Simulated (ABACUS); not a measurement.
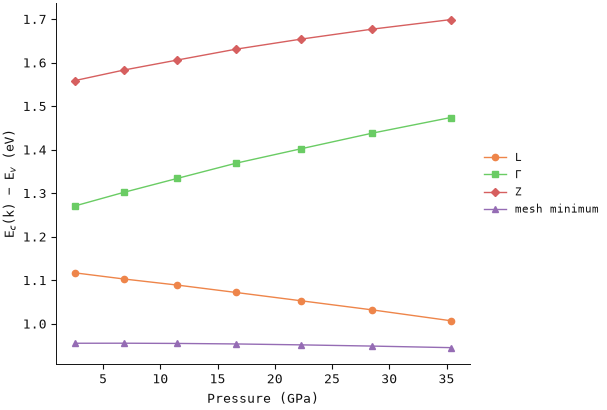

Lowest conduction level at each named k point, counted from the valence-band top at Z, and the lowest one over the whole k mesh (the mesh minimum, which lies off these points). In reduced coordinates of the cell that was run, L is (0.5, 0, 0) and Z is (0.5, 0.5, 0.5).

System: TaCuN₂, space group R-3m (No. 166), 4 atoms in the primitive cell. The cell is scaled at fixed shape and fractional positions. At 12.38 Å³/atom, a = 3.136 Å, c = 17.438 Å (hexagonal axes). Level of theory: PBEsol, PseudoDojo NC SR 0.4.1 PBEsol standard, no spin polarisation, no spin-orbit coupling, 10×10×10 k mesh, 1252 eV cutoff, Fermi-Dirac smearing of 0.05 eV; code ABACUS 3.10.1.

### How does each level move from 2.6 GPa to 35.4 GPa?

L falls by 0.11 eV, Γ rises by 0.20 eV, Z rises by 0.14 eV and the mesh minimum stays within 0.01 eV.

### What are the pressure coefficients?

Straight lines through the points have slopes of −3 at L, +6 at Γ, +4 at Z and 0 at the mesh minimum (meV per GPa).

The values:
| pressure | L (eV) | Γ (eV) | Z (eV) | mesh minimum (eV) | volume (Å³/atom) |
| --- | --- | --- | --- | --- | --- |
| 2.6 GPa | 1.12 | 1.27 | 1.56 | 0.96 | 13.12 |
| 6.8 GPa | 1.10 | 1.30 | 1.58 | 0.96 | 12.87 |
| 11.5 GPa | 1.09 | 1.33 | 1.61 | 0.95 | 12.62 |
| 16.6 GPa | 1.07 | 1.37 | 1.63 | 0.95 | 12.38 |
| 22.3 GPa | 1.05 | 1.40 | 1.65 | 0.95 | 12.13 |
| 28.5 GPa | 1.03 | 1.44 | 1.68 | 0.95 | 11.88 |
| 35.4 GPa | 1.01 | 1.47 | 1.70 | 0.95 | 11.63 |

Forces of over 1 eV/Å show positions far from the minimum, so gaps and moduli don't describe the material at rest. Spin-orbit coupling is left out, which matters for Ta. LDA, GGA and most meta-GGA functionals understate gaps.

Time and hardware: 7 timed runs behind this (PBEsol equation of state; inputs of 4 atoms) took 96 s to 1.9 min of wall time each (median 1.7 min), on 4 MPI ranks of AMD EPYC 9R45 (Zen 5). Launch command: `OMP_NUM_THREADS=1 mpirun -np 4 abacus > log`. The hosts were shared with other jobs, which can slow a run.
